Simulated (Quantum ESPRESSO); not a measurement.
## The electronic dielectric constant of AgCl, sorted by core time

**What was measured.** The electronic dielectric constant of AgCl (Chlorargyrite) (Fm-3m) is reported as 3.92 (a printed reference work). The runs below try to reproduce it.

```
Ag Cl
1.0
     0.00000    2.73500    2.73500
     2.73500    0.00000    2.73500
     2.73500    2.73500    0.00000
Ag Cl
1 1
Direct
  0.00000 0.00000 0.00000
  0.50000 0.50000 0.50000
```

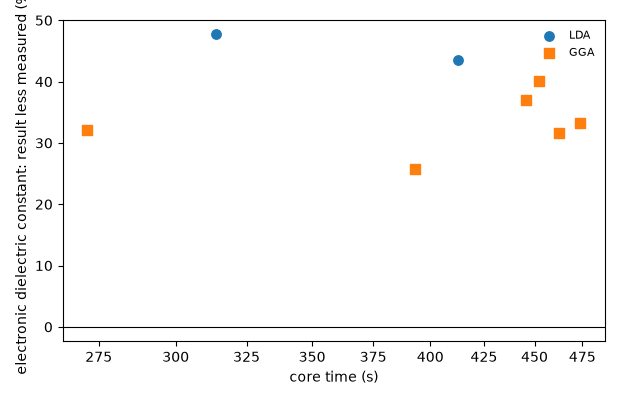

Miss against cost for the timed runs; open symbols mark coarse meshes.

```tsv
rung	level	program and potentials	cutoff (eV)	k mesh	task	core time	chip	electronic dielectric constant	miss	notes
GGA	PBE	Quantum ESPRESSO, SSSP 1.3 efficiency PBE	816	4 × 4 × 4, shifted	phonons	4.5 min	Intel Xeon Platinum 8375C Ice Lake	5.18	+32.1 %	13 valence electrons an atom on average
LDA	LDA	Quantum ESPRESSO, JTH 2.0 LDA	707	6 × 6 × 6, shifted	phonons	5.2 min	Arm Neoverse V2	5.79	+47.7 %	9 valence electrons an atom on average; cell relaxed first (19.21 Å³/atom)
GGA	PBE	Quantum ESPRESSO, JTH 2.0 PBE	707	6 × 6 × 6, shifted	phonons	6.6 min	Arm Neoverse V2	4.93	+25.8 %	9 valence electrons an atom on average; cell relaxed first (22.09 Å³/atom)
LDA	LDA	Quantum ESPRESSO, PseudoDojo 0.4.1 SR LDA standard	1170	6 × 6 × 6, shifted	dielectric tensor	6.9 min	Arm Neoverse V2	5.62	+43.4 %	13 valence electrons an atom on average
GGA	AM05	Quantum ESPRESSO, PseudoDojo 0.4.1 SR PBE standard	1116	6 × 6 × 6, shifted	dielectric tensor	7.4 min	Arm Neoverse V2	5.37	+37.0 %	potentials made for PBE; 13 valence electrons an atom on average
GGA	WC	Quantum ESPRESSO, PseudoDojo 0.4.1 SR PBE standard	1116	6 × 6 × 6, shifted	dielectric tensor	7.5 min	Arm Neoverse V2	5.49	+40.1 %	potentials made for PBE; 13 valence electrons an atom on average
GGA	BLYP	Quantum ESPRESSO, PseudoDojo 0.4.1 SR PBE standard	1116	6 × 6 × 6, shifted	dielectric tensor	7.7 min	Arm Neoverse V2	5.16	+31.6 %	potentials made for PBE; 13 valence electrons an atom on average
GGA	PBE	Quantum ESPRESSO, PseudoDojo 0.4.1 SR PBE standard	1116	6 × 6 × 6, shifted	dielectric tensor	7.9 min	Arm Neoverse V2	5.23	+33.4 %	13 valence electrons an atom on average
```

Times are single runs on shared hosts and different chips, so they are rough; meshes, cutoffs and the tasks' sizes weigh on the time. All rows: no spin polarisation. The cell comes from a database and isn't always the measured one. Meshes differ between rows, which moves values too. All levels ran on this one cell, unrelaxed unless noted. Meshes are those of the run's cell of 2 atoms unless a note names another. Misses use the values as printed. Runs on faulty files, with rough fits or with known faults for this quantity aren't shown. No row holds spin-orbit coupling.

By rung: LDA in relaxed cells 5.79; LDA 5.62; GGA 5.16 to 5.49; GGA in relaxed cells 4.93. Measured: 3.92 (a printed reference work). Closest is PBE with Quantum ESPRESSO, JTH 2.0 PBE (+25.8 %). The runs are for a static lattice, while measurements hold temperature and zero-point motion.

Quantum ESPRESSO was version 7.5.
